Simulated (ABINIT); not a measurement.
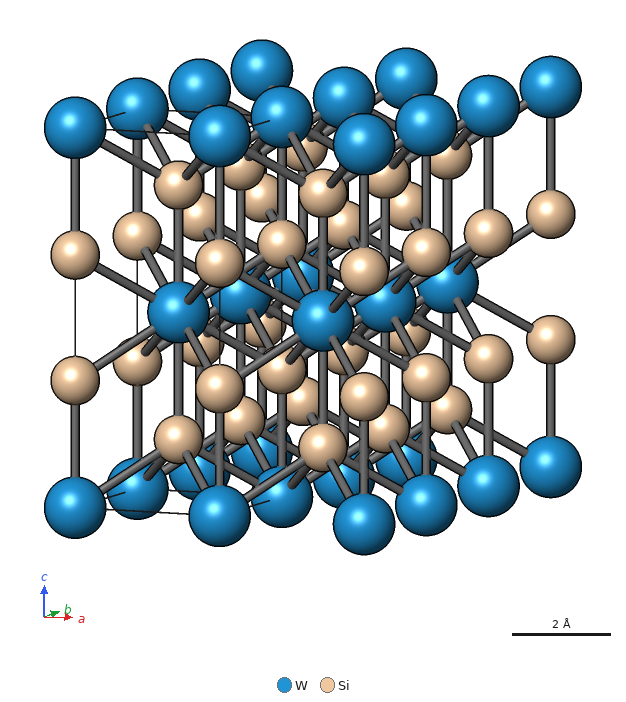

The structure (ball-and-stick view of the cell 2 times as large as that of the calculation, set on its symmetry axes, repeated 2 × 3 × 1, seen slightly off an axis). An atom can appear more than once, as a periodic image.

## WSi2: single-point calculation

System: WSi2 (3 atoms in the cell).
Method: Kohn-Sham DFT of a periodic cell, BLYP, PseudoDojo NC SR PBE v0.4.1 standard, no spin polarisation (ABINIT 10.8.3).

The structure derives from an entry of the Crystallography Open Database.

Log:
```
.Version 10.8.3 of ABINIT
 Symmetries : space group I4/m m m (#139); Bravais tI (body-center tetrag.)
================================================================================
 Values of the parameters that define the memory need of the present run
     intxc =       0    ionmov =       0      iscf =       7    lmnmax =       8
     lnmax =       8     mgfft =      48  mpssoang =       4    mqgrid =    3001
     natom =       3  nloc_mem =       1    nspden =       1   nspinor =       1
    nsppol =       1      nsym =      16    n1xccc =    2501    ntypat =       2
    occopt =       3   xclevel =       2
       mpw =        2964          nfft =      110592          nkpt =         163
================================================================================
================================================================================

--------------------------------------------------------------------------------
------------- Echo of variables that govern the present computation ------------
--------------------------------------------------------------------------------
 -outvars: echo values of preprocessed input variables --------
            acell      1.0000000000E+00  1.0000000000E+00  1.0000000000E+00 Bohr
              amu      1.83850000E+02  2.80855000E+01
             ecut      3.70000000E+01 Hartree
           enunit           2
                       outvar_i_n : Printing only first  50 k-points.
              ixc     -106131
                       outvar_i_n : Printing only first  50 k-points.
         kptrlatt       12    0    0      0   12    0      0    0   12
          kptrlen      7.28784218E+01
            natom           3
            nband          15
            ngfft          48      48      48
             nkpt         163
            nstep         100
             nsym          16
           ntypat           2
                       prtocc : prtvol=0, do not print more k-points.
           occopt           3
           prtden           0
        prtebands           0
           prteig           0
            prtwf           0
            rprim     -3.0366009097E+00  3.0366009097E+00  7.3981832916E+00
                       3.0366009097E+00 -3.0366009097E+00  7.3981832916E+00
                       3.0366009097E+00  3.0366009097E+00 -7.3981832916E+00
          spgroup         139
           tolvrs      1.00000000E-10
           tsmear      1.83746611E-03 Hartree
            typat      1  2  2
                       outvars : Printing only first  50 k-points.
           xangst      0.0000000000E+00  0.0000000000E+00  0.0000000000E+00
                      -5.9880099207E-17  1.3157816673E-16  5.2092324665E+00
                       2.8863884685E-17  7.2060735279E-18  2.6206675282E+00
            xcart      0.0000000000E+00  0.0000000000E+00  0.0000000000E+00
                      -1.1315698789E-16  2.4864669927E-16  9.8440226878E+00
                       5.4544836985E-17  1.3617505411E-17  4.9523438954E+00
             xred      0.0000000000E+00  0.0000000000E+00  0.0000000000E+00
                       6.6530000000E-01  6.6530000000E-01  2.2309436670E-17
                       3.3470000000E-01  3.3470000000E-01  1.1223460775E-17
            znucl       74.00000   14.00000

================================================================================

 chkinp: Checking input parameters for consistency.

================================================================================
== DATASET  1 ==================================================================

--- !DatasetInfo
iteration_state: {dtset: 1, }
dimensions: {natom: 3, nkpt: 163, mband: 15, nsppol: 1, nspinor: 1, nspden: 1, mpw: 2964, }
cutoff_energies: {ecut:  37.0, pawecutdg:  -1.0, }
electrons: {nelect:   2.20000000E+01, charge:   0.00000000E+00, occopt:   3.00000000E+00, tsmear:   1.83746611E-03, }
meta: {optdriver: 0, ionmov: 0, optcell: 0, iscf: 7, paral_kgb: 0, }
...

 Real(R)+Recip(G) space primitive vectors, cartesian coordinates (Bohr,Bohr^-1):
 R(1)= -3.0366009  3.0366009  7.3981833  G(1)=  0.0000000  0.1646578  0.0675842
 R(2)=  3.0366009 -3.0366009  7.3981833  G(2)=  0.1646578  0.0000000  0.0675842
 R(3)=  3.0366009  3.0366009 -7.3981833  G(3)=  0.1646578  0.1646578  0.0000000
 Unit cell volume ucvol=  2.7287297E+02 bohr^3
 Angles (23,13,12)=  1.38415317E+02  1.38415317E+02  6.02675125E+01 degrees

 getcut: wavevector=  0.0000  0.0000  0.0000  ngfft=  48  48  48
         ecut(hartree)=     37.000   => boxcut(ratio)=   2.04927

--- Pseudopotential description ------------------------------------------------
- pspini: atom type   1  psp file is ./W.upf
12 -101130 3 -1 1396                          pspcod,pspxc,lmax,lloc,mmax
     nproj     2     2     2     2

- pspini: atom type   2  psp file is ./Si.upf
12 -101130 2 -1 1510                          pspcod,pspxc,lmax,lloc,mmax
     nproj     2     2     2     0

   6.68664179E+02                                ecore*ucvol(ha*bohr**3)
--------------------------------------------------------------------------------

================================================================================

--- !BeginCycle
iteration_state: {dtset: 1, }
solver: {iscf: 7, nstep: 100, nline: 4, wfoptalg: 0, }
tolerances: {tolvrs: 1.00E-10, }
...

     iter   Etot(hartree)      deltaE(h)  residm     vres2
 ETOT  1  -83.994095741978    -8.399E+01 1.312E-01 2.496E+01
 ETOT  2  -84.030443151833    -3.635E-02 1.202E-01 5.592E+01
 ETOT  3  -84.034969941238    -4.527E-03 1.160E-02 2.926E-01
 ETOT  4  -84.034985265664    -1.532E-05 4.086E-02 8.912E-02
 ETOT  5  -84.034992127608    -6.862E-06 1.256E-02 1.460E-04
 ETOT  6  -84.034992140490    -1.288E-08 6.028E-03 8.209E-06
 ETOT  7  -84.034992141356    -8.657E-10 1.305E-02 1.240E-07
 ETOT  8  -84.034992141370    -1.421E-11 2.835E-03 1.499E-09
 ETOT  9  -84.034992141369     1.108E-12 3.474E-03 1.062E-10
 ETOT 10  -84.034992141368     3.837E-13 3.206E-03 1.295E-13

 At SCF step   10       vres2   =  1.29E-13 < tolvrs=  1.00E-10 =>converged.

 Cartesian components of stress tensor (hartree/bohr^3)
  sigma(1 1)= -4.65770575E-04  sigma(3 2)=  0.00000000E+00
  sigma(2 2)= -4.65770575E-04  sigma(3 1)=  0.00000000E+00
  sigma(3 3)= -4.29983729E-04  sigma(2 1)=  0.00000000E+00

--- !ResultsGS
iteration_state: {dtset: 1, }
comment   : Summary of ground state results
lattice_vectors:
- [ -3.0366009,   3.0366009,   7.3981833, ]
- [  3.0366009,  -3.0366009,   7.3981833, ]
- [  3.0366009,   3.0366009,  -7.3981833, ]
lattice_lengths: [   8.55424,    8.55424,    8.55424, ]
lattice_angles: [138.415, 138.415,  60.268, ] # degrees, (23, 13, 12)
lattice_volume:   2.7287297E+02
convergence: {deltae:  3.837E-13, res2:  1.295E-13, residm:  3.206E-03, diffor: null, }
etotal    :  -8.40349921E+01
entropy   :   0.00000000E+00
fermie    :   5.22234284E-01
cartesian_stress_tensor: # hartree/bohr^3
- [ -4.65770575E-04,   0.00000000E+00,   0.00000000E+00, ]
- [  0.00000000E+00,  -4.65770575E-04,   0.00000000E+00, ]
- [  0.00000000E+00,   0.00000000E+00,  -4.29983729E-04, ]
pressure_GPa:   1.3352E+01
xred      :
- [  0.0000E+00,   0.0000E+00,   0.0000E+00,  W]
- [  6.6530E-01,   6.6530E-01,   2.2309E-17, Si]
- [  3.3470E-01,   3.3470E-01,   1.1223E-17, Si]
cartesian_forces: # hartree/bohr
- [ -5.95074452E-21,  -1.49857626E-20,  -0.00000000E+00, ]
- [  2.60037066E-21,  -6.43464744E-21,   1.30909691E-04, ]
- [  3.35037386E-21,   2.14204101E-20,  -1.30909691E-04, ]
force_length_stats: {min:   1.61240330E-20, max:   1.30909691E-04, mean:   8.72731273E-05, }
...

 Integrated electronic density in atomic spheres:
 ------------------------------------------------
 Atom  Sphere_radius  Integrated_density
    1        2.00000         10.29117755
    2        2.00000          1.81574604
    3        2.00000          1.81574604
================================================================================

 ----iterations are completed or convergence reached----

 Mean square residual over all n,k,spin=   54.157E-07; max=  32.065E-04
 reduced coordinates (array xred) for    3 atoms
       0.000000000000      0.000000000000      0.000000000000
       0.665300000000      0.665300000000      0.000000000000
       0.334700000000      0.334700000000      0.000000000000
 rms dE/dt=  7.9077E-04; max dE/dt=  9.6849E-04; dE/dt below (all hartree)
    1       0.000000000000      0.000000000000      0.000000000000
    2      -0.000968493888     -0.000968493888      0.000968493888
    3       0.000968493888      0.000968493888     -0.000968493888

 cartesian coordinates (angstrom) at end:
    1      0.00000000000000     0.00000000000000     0.00000000000000
    2     -0.00000000000000     0.00000000000000     5.20923246646342
    3      0.00000000000000     0.00000000000000     2.62066752822081

 cartesian forces (hartree/bohr) at end:
    1     -0.00000000000000    -0.00000000000000    -0.00000000000000
    2      0.00000000000000    -0.00000000000000     0.00013090969093
    3      0.00000000000000     0.00000000000000    -0.00013090969093
 frms,max,avg= 6.1711420E-05 1.3090969E-04   0.000E+00  0.000E+00  0.000E+00 h/b

 cartesian forces (eV/Angstrom) at end:
    1     -0.00000000000000    -0.00000000000000    -0.00000000000000
    2      0.00000000000000    -0.00000000000000     0.00673164696492
    3      0.00000000000000     0.00000000000000    -0.00673164696492
 frms,max,avg= 3.1733288E-03 6.7316470E-03   0.000E+00  0.000E+00  0.000E+00 e/A
 length scales=  1.000000000000  1.000000000000  1.000000000000 bohr
              =  0.529177210544  0.529177210544  0.529177210544 angstroms
 Fermi (or HOMO) energy (hartree) =   0.52223   Average Vxc (hartree)=  -0.43907
 Eigenvalues (hartree) for nkpt= 163  k points:
 kpt#   1, nband= 15, wtk=  0.00058, kpt=  0.0000  0.0000  0.0000 (reduced coord)
  -2.19118   -0.87811   -0.87726   -0.87726    0.00847    0.27440    0.38571    0.40432
   0.41764    0.41764    0.54277    0.62137    0.63618    0.63618    0.64417
      occupation numbers for kpt#   1
   2.00000    2.00000    2.00000    2.00000    2.00000    2.00000    2.00000    2.00000
   2.00000    2.00000    0.00003    0.00000    0.00000    0.00000    0.00000
 prteigrs : prtvol=0 or 1, do not print more k-points.

 Fermi (or HOMO) energy (eV) =  14.21072   Average Vxc (eV)= -11.94757
 Eigenvalues (   eV  ) for nkpt= 163  k points:
 kpt#   1, nband= 15, wtk=  0.00058, kpt=  0.0000  0.0000  0.0000 (reduced coord)
 -59.62507  -23.89463  -23.87156  -23.87156    0.23043    7.46692   10.49579   11.00199
  11.36457   11.36457   14.76959   16.90831   17.31144   17.31144   17.52879
 prteigrs : prtvol=0 or 1, do not print more k-points.

--- !EnergyTerms
iteration_state     : {dtset: 1, }
comment             : Components of total free energy in Hartree
kinetic             :  2.38440749332925E+01
hartree             :  1.38490391301579E+01
xc                  : -1.95522910618794E+01
Ewald energy        : -6.26385811287976E+01
psp_core            :  2.45045958617240E+00
local_psp           : -5.56647318998815E+01
non_local_psp       :  1.36771171369079E+01
internal            : -8.40349133040278E+01
'-kT*entropy'       : -7.88373404518915E-05
total_energy        : -8.40349921413682E+01
total_energy_eV     : -2.28670862933675E+03
band_energy         : -4.97645063827569E+00
...

 Cartesian components of stress tensor (hartree/bohr^3)
  sigma(1 1)= -4.65770575E-04  sigma(3 2)=  0.00000000E+00
  sigma(2 2)= -4.65770575E-04  sigma(3 1)=  0.00000000E+00
  sigma(3 3)= -4.29983729E-04  sigma(2 1)=  0.00000000E+00

-Cartesian components of stress tensor (GPa)         [Pressure=  1.3352E+01 GPa]
- sigma(1 1)= -1.37034434E+01  sigma(3 2)=  0.00000000E+00
- sigma(2 2)= -1.37034434E+01  sigma(3 1)=  0.00000000E+00
- sigma(3 3)= -1.26505581E+01  sigma(2 1)=  0.00000000E+00

== END DATASET(S) ==============================================================
================================================================================

 -outvars: echo values of variables after computation  --------
            acell      1.0000000000E+00  1.0000000000E+00  1.0000000000E+00 Bohr
           etotal     -8.4034992141E+01
            fcart     -5.9507445151E-21 -1.4985762619E-20 -0.0000000000E+00
                       2.6003706591E-21 -6.4346474449E-21  1.3090969093E-04
                       3.3503738560E-21  2.1420410064E-20 -1.3090969093E-04
            rprim     -3.0366009097E+00  3.0366009097E+00  7.3981832916E+00
                       3.0366009097E+00 -3.0366009097E+00  7.3981832916E+00
                       3.0366009097E+00  3.0366009097E+00 -7.3981832916E+00
           strten     -4.6577057462E-04 -4.6577057462E-04 -4.2998372893E-04
                       0.0000000000E+00  0.0000000000E+00  0.0000000000E+00
           xangst      0.0000000000E+00  0.0000000000E+00  0.0000000000E+00
                      -5.9880099207E-17  1.3157816673E-16  5.2092324665E+00
                       2.8863884685E-17  7.2060735279E-18  2.6206675282E+00
             xred      0.0000000000E+00  0.0000000000E+00  0.0000000000E+00
                       6.6530000000E-01  6.6530000000E-01  2.2309436670E-17
                       3.3470000000E-01  3.3470000000E-01  1.1223460775E-17
 Calculation completed.
```

This output came from the following input.

Input file:
```
# Pseudopotentials
pp_dirpath "./"
pseudos "W.upf, Si.upf"

# Structure
acell 3*1.0
rprim
    -3.0366009097     3.0366009097     7.3981832916
     3.0366009097    -3.0366009097     7.3981832916
     3.0366009097     3.0366009097    -7.3981832916
ntypat 2
znucl 74 14
natom 3
typat 1 2 2
xred
     0.0000000000     0.0000000000     0.0000000000
     0.6653000000     0.6653000000     0.0000000000
     0.3347000000     0.3347000000     0.0000000000

# Plane-wave basis
ecut 37.0

# k points
kptopt 1
ngkpt 12 12 12
nshiftk 1
shiftk 0.0 0.0 0.0

# Exchange and correlation
ixc -106131

# Bands and occupations
nband 15
occopt 3
tsmear 0.05 eV

# SCF cycle
nstep 100
tolvrs 1.0e-10

# Output
iomode 3
prtwf 0
prtden 0
prteig 0
prtebands 0
enunit 2
```

Command:
```bash
abinit run.abi > log 2>&1
```

Summary:

```tsv
quantity	value
outcome	converged
space group (tolerance 0.01 Å)	I4/mmm (139)
electrons treated	22
free energy	−2286.7086 eV
Fermi energy	14.211 eV
gap on the k-point mesh	none (metallic)
pressure	13.35 GPa
largest force (length of the vector)	0.007 eV/Å
hardware	1 thread of Arm Neoverse V1, 24 GiB of memory available, shared host
wall time	6.3 min
peak memory	0.19 GiB
```

Notes:

Spin–orbit coupling is left out, which matters for W. The cell is under a pressure of 13.4 GPa at this level, so it is not at its volume of zero pressure.
